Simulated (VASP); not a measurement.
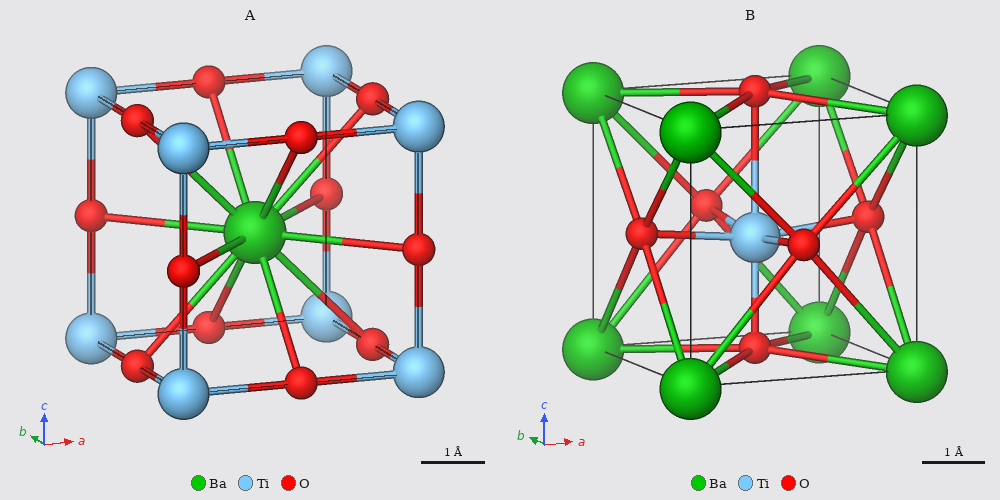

Two structures of BaTiO3, each relaxed (cell and atoms) at zero pressure; conventional cells in solid outline, small ones repeated, each panel with its own scale. Alike in all runs: VASP 6.6.1; functional PBE; VASP's PAW PBE potentials, release 64 (Ba_sv, Ti_sv, O); cutoff 600 eV; occupations gaussian, width 0.03 eV; no spin polarisation; no spin-orbit coupling.

**Name the structure in each panel.**

A: cubic perovskite, Pm-3m; B: 5 atoms a cell on a primitive tetragonal lattice, P4mm.

**Which of these is lowest in energy, and how far above it do the others lie?**

B, then A (+11 meV/atom), static energies at zero smearing.

**Collect the results in a table.**

| panel | space group | E − E(lowest) (meV/atom) | volume (Å³/atom) | gap (eV) |
| --- | --- | --- | --- | --- |
| B | P4mm | 0 | 13.5 | 1.77 |
| A | Pm-3m | 11 | 13.1 | 1.70 |

The starts are database entries or structure types tried for this composition, and the most stable form need not be among them. Approximate functionals can misorder forms that lie within a few tens of meV/atom, as they do the rutile and anatase forms of TiO₂. Gaps are the least found among the computed k-points, which can miss the band edges.

Caveat: semilocal functionals give gaps below the measured ones.

Of two timed runs behind this (PBE cell relaxation; inputs of 5 atoms), the shorter needed 52 s of wall time and the longer 5.6 min, on 1 to 2 MPI ranks of Intel Xeon 6975P-C (Granite Rapids) or Intel Xeon Platinum 8559C (Emerald Rapids). Launch command of the longer: `mpirun -np 2 vasp_std > vasp.out`. The hosts were shared with other jobs.
